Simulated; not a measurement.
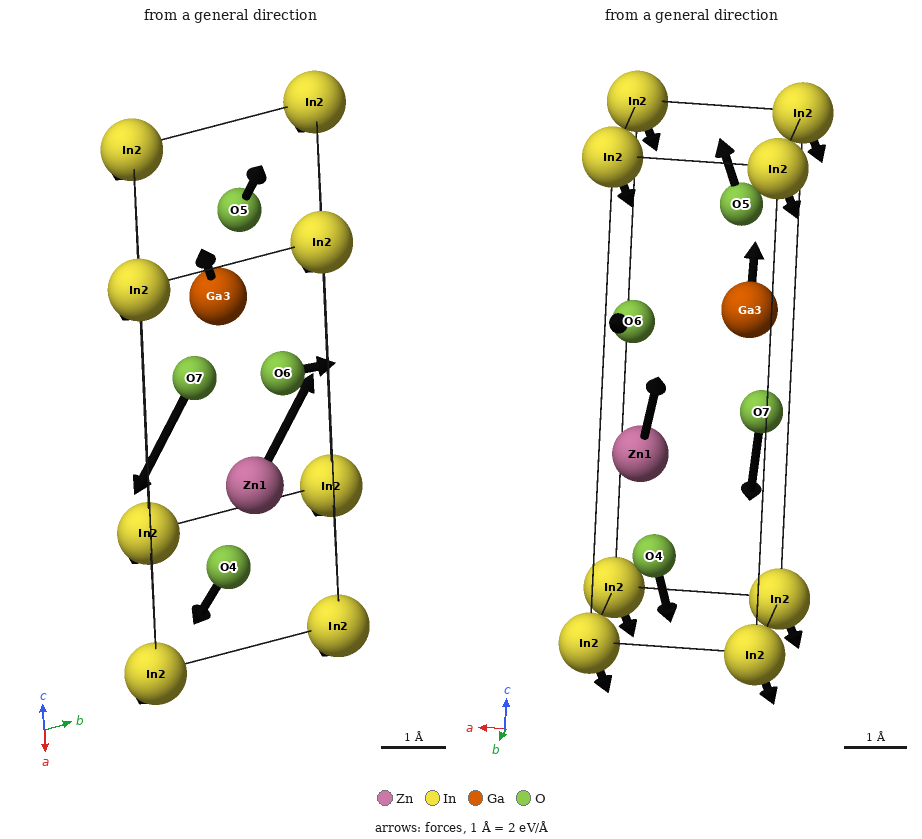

A spheres-only rendering, viewed from two general directions. Lines trace the edges of the cell (the run's own, in a reduced setting). The arrows are the computed forces on the atoms.

System: ZnInGaO4. Theory: DFT PBE, scalar-relativistic, plane waves, PAW. Numerical settings: an energy cutoff of 420 eV, k-points about 0.19 Å⁻¹ apart, Gaussian smearing of 0.05 eV, no spin polarisation.

### Do the forces show a relaxed structure?

No. The atoms still feel forces of up to about 3.6 eV/Å, far above a usual threshold of 0.01 to 0.03 eV/Å.

Its origin is a structure listed in the Materials Project. The cell was then strained or its atoms displaced on purpose. It was run through an electronic-structure code as a DFT input.

Cost: the PBE single point behind this (7 atoms in its input) took 55 s of wall time on 2 threads of Intel Xeon 6975P-C (Granite Rapids), with a peak memory of 1.9 GiB. The host was shared, so the time is rough. The program was a development build.
